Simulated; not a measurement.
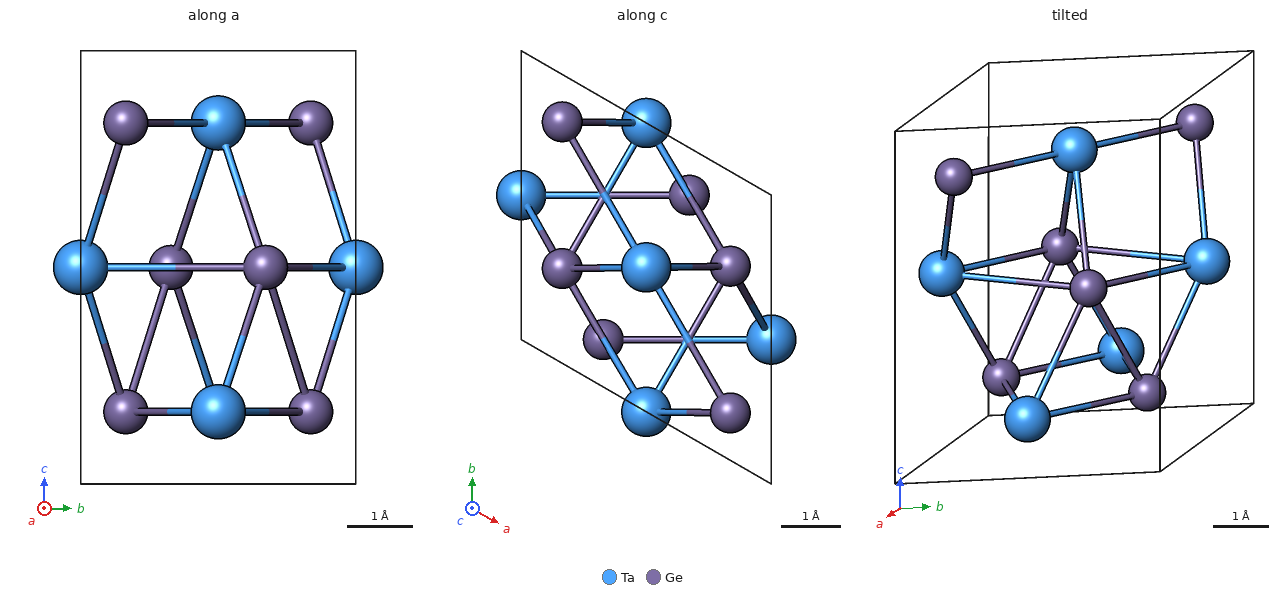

Ball-and-stick drawing of the structure, looking along the a axis, along the c axis and slightly off an axis. The parallelepiped is the conventional unit cell.

Chemical formula TaGe$_{2}$. It takes space group P6_222 (No. 180) on a primitive hexagonal lattice. Cell content: 3 Ta, 6 Ge, that is 3 formula units.

Its origin is a structure as deposited in the Crystallography Open Database. Earlier steps of the study may have refined or changed the cell and positions. It was run through an electronic-structure code as a DFT input.

Cost: the PBEsol single point behind this (9 atoms in its input) took 20 s of wall time on one thread (processor not recorded). The program was a development build.
